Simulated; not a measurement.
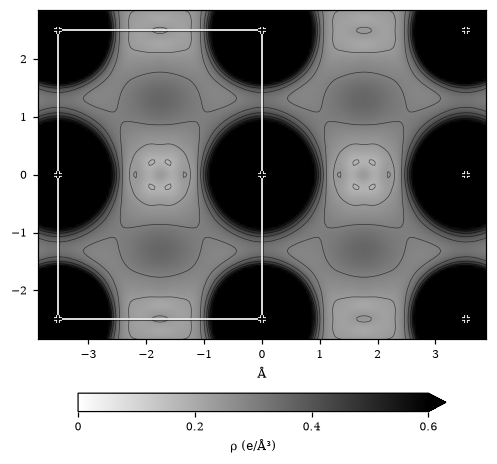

The valence electron density on a plane through atoms (crosses mark nuclei in the plane).

All numbers below come from DFT PBEsol, scalar-relativistic, plane waves, PAW.

Candidates:
A. TiCo$_{3}$, a = 3.53 Å, b = 3.53 Å, c = 3.53 Å, α = 90.00°, β = 90.00°, γ = 90.00°. Space group Pm-3m; spin-polarised.
B. Sc$_{2}$Al, a = 4.85 Å, b = 4.85 Å, c = 6.09 Å, α = 90.00°, β = 90.00°, γ = 120.00°. Space group P6₃/mmc; a cell that goes back to a database of computed crystals (as listed there, or changed since), not necessarily the ambient phase.

Which system is this?

Answer. Candidate A: TiCo$_{3}$ on the (110) plane of the conventional cell, which holds Ti and Co. Ti–Co (2.49 Å): ρ is about 0.33 e/Å³ halfway.

Run times: of two timed runs behind this, the shorter took 85 s of wall time and the longer 88 s, on one thread of Arm Neoverse V1 or Intel Xeon Platinum 8259CL (Skylake/Cascade Lake). Shared hosts; development build.
